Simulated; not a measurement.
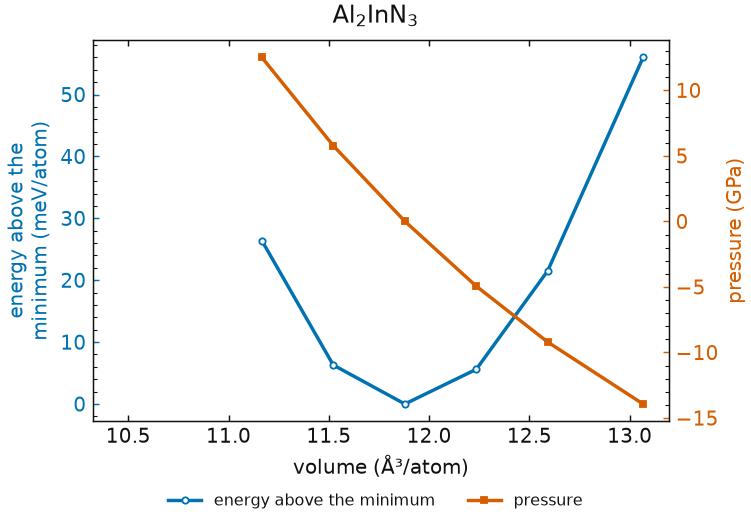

The figure shows the energy above the minimum and pressure against volume for Al₂InN₃, space group Cmc2_1 (No. 36).

The given structure:
```cif
data_structure
_symmetry_space_group_name_H-M 'P 1'
_symmetry_Int_Tables_number 1
_cell_length_a 5.6277
_cell_length_b 5.6277
_cell_length_c 5.2074
_cell_angle_alpha 90.000
_cell_angle_beta 90.000
_cell_angle_gamma 59.803
_cell_volume 142.54
loop_
_atom_site_label
_atom_site_type_symbol
_atom_site_fract_x
_atom_site_fract_y
_atom_site_fract_z
_atom_site_occupancy
Al1 Al 0.00796 0.33500 0.99166 1
Al2 Al 0.66500 0.99204 0.99166 1
Al3 Al 0.99204 0.66500 0.49166 1
Al4 Al 0.33500 0.00796 0.49166 1
In1 In 0.32216 0.67784 0.98716 1
In2 In 0.67784 0.32216 0.48716 1
N1 N 0.03539 0.33340 0.35624 1
N2 N 0.66660 0.96461 0.35624 1
N3 N 0.96461 0.66660 0.85624 1
N4 N 0.33340 0.03539 0.85624 1
N5 N 0.29999 0.70001 0.40504 1
N6 N 0.70001 0.29999 0.90504 1
```

Method: third-order Birch-Murnaghan fit to density functional energies at scaled volumes of the given relaxed cell, shape and atoms relaxed at each volume (as far as symmetry leaves them free); energies count from the fitted minimum; plane waves with PAW datasets, Γ-centred k mesh. Level: PBEsol, no spin polarisation.

```csv
setting,value
wave cutoff,420 eV
k mesh,6×6×6
occupations,Gaussian
smearing width,0.02 eV
```

The points at volume 10.453 Å³/atom and 10.810 Å³/atom are left out of the plot. What values does the calculation give there?

```json
{"volume (Å³/atom)": "10.453", "energy above the minimum (meV/atom)": "118.0", "pressure (GPa)": "29.50"}
{"volume (Å³/atom)": "10.810", "energy above the minimum (meV/atom)": "62.8", "pressure (GPa)": "20.35"}
```

Wall-clock times with 12 atoms in the input, where recorded: PBEsol cell relaxation, 62 s on 4 threads of Intel Xeon at 2.7 GHz; PBEsol fixed-volume relaxation (7 runs), 1.9 to 2.5 min each on 2 threads of Intel Xeon at 2.5 GHz (Skylake/Cascade Lake). Launch command of the longest: `dft run input.yaml --threads 2 --pin off --max-ram 5120MiB --backend cpu --events-out ev --progress --plain --runs-dir out`. The times give a sense of scale, and aren't a controlled comparison. The hosts were shared, so the times are rough. The program was a development build.
